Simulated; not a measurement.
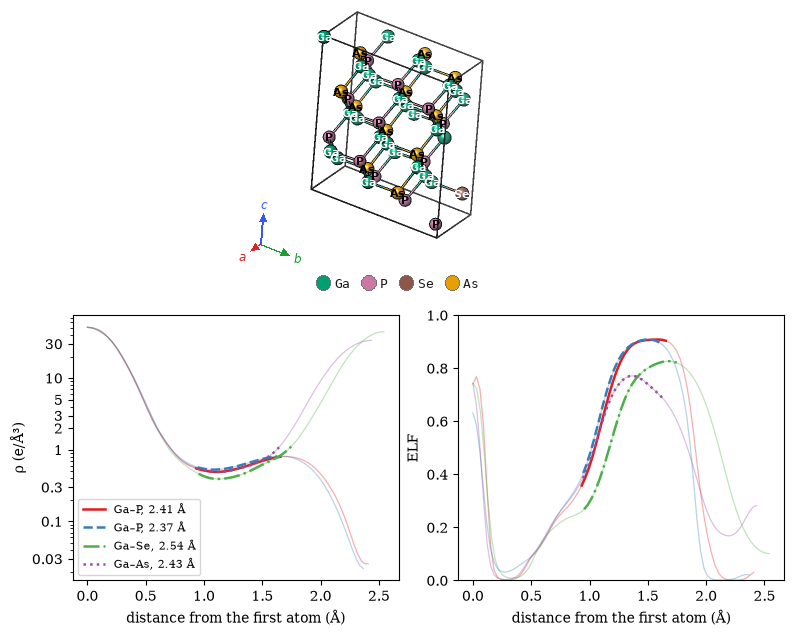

Ga24As11P12Se (cell charge −1, with a compensating background) (cell with a defect). Valence electron density and ELF along straight lines between neighbouring atoms. Thin, pale parts lie inside the atomic spheres. The structure is drawn too.

Level of theory: DFT PBE, scalar-relativistic, plane waves, PAW.

Core electrons are frozen (PAW), and the valence fields are smoothed inside the atomic spheres.

> What can be read from the curves?

Ga–P (2.41 Å): ρ is about 0.51 e/Å³ halfway; the ELF peaks at about 0.90 in the valence shell of P, 0.8 Å from its nucleus, and is about 0.75 at the midpoint.
Ga–P (2.37 Å): ρ at the midpoint is about 0.54 e/Å³; the ELF peaks at about 0.90 in the valence shell of P, 0.9 Å from its nucleus, and is about 0.75 at the midpoint.
Ga–Se (2.54 Å): ρ at the midpoint is about 0.43 e/Å³; the ELF is about 0.65 at the midpoint.
Ga–As (2.43 Å): the density is about 0.51 e/Å³ at the midpoint; the ELF peaks at about 0.75 between the atoms.

Run time: the PBE relaxation behind this (48 atoms in its input) took 3 min on 4 threads of Intel Xeon Platinum 8375C (Ice Lake), with a peak memory of 6.1 GiB. The host was shared, and the program was a development build.
